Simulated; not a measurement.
System: LiNbO₃.

```
Li Nb O
1.0
     5.01927    0.00000    0.04703
     0.00000    9.61376    0.00000
    -1.14482    0.00000    4.86059
Li Nb O
4 4 12
Direct
  0.00000 0.65789 0.50000
  0.50000 0.15789 0.50000
  0.00000 0.34211 0.50000
  0.50000 0.84211 0.50000
  0.00000 0.84352 0.00000
  0.50000 0.34352 0.00000
  0.00000 0.15648 0.00000
  0.50000 0.65648 0.00000
  0.29603 0.50000 0.79187
  0.79603 0.00000 0.79187
  0.20397 0.00000 0.20813
  0.70397 0.50000 0.20813
  0.24389 0.20595 0.76178
  0.74389 0.70595 0.76178
  0.25611 0.70595 0.23822
  0.75611 0.20595 0.23822
  0.25611 0.29405 0.23822
  0.75611 0.79405 0.23822
  0.24389 0.79405 0.76178
  0.74389 0.29405 0.76178
```

Space group C2/m; a structure from a database of computed crystals, not necessarily the ambient phase; started from the database structure prototype, which need not be the ambient phase.

All numbers below come from DFT, r2SCAN+rVV10, plane waves, PAW.

Predict the valence pseudo-density and electron localisation function between the atoms.

Li–O (2.05 Å): the density is about 0.28 e/Å³ at the midpoint; the ELF peaks at about 0.85 in the valence shell of O, 0.6 Å from its nucleus, and falls to about 0 next to Li; a closed-shell, largely ionic contact.
Nb–Nb (3.01 Å): ρ at the midpoint is about 0.29 e/Å³; the ELF is about 0.15 at the midpoint; no localised pair shows between them.
Nb–O (2.04 Å): the density is about 0.8 e/Å³ at the midpoint; the ELF peaks at about 0.80 in the valence shell of O, 0.6 Å from its nucleus, and drops to about 0.25 between the two atoms: no localised pair shows between them.

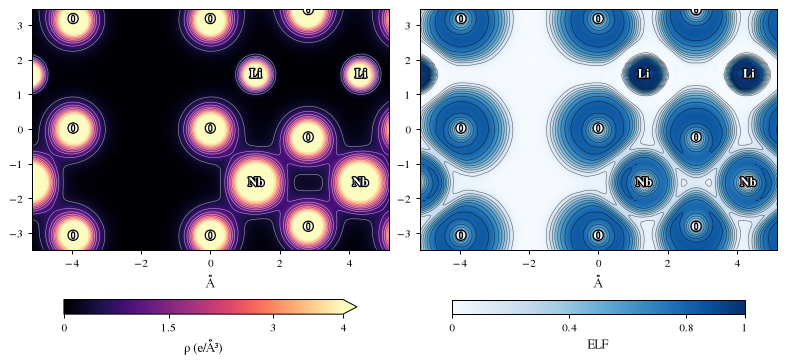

Computed valence pseudo-density and electron localisation function on the (101̄) plane of the conventional cell, in this order. 

Core electrons are frozen (PAW), and the valence fields are smoothed inside the atomic spheres.

The r2SCAN+rVV10 single point behind this (10 atoms in its input) took 19 s on 4 threads of Arm Neoverse V1, with a peak memory of 1 GiB. The command was `dft run input.yaml --threads 4 --pin off --max-ram 4608MiB --backend cpu --events-out ev --progress --plain --runs-dir out`. The host was shared with other jobs. The program was a development build.
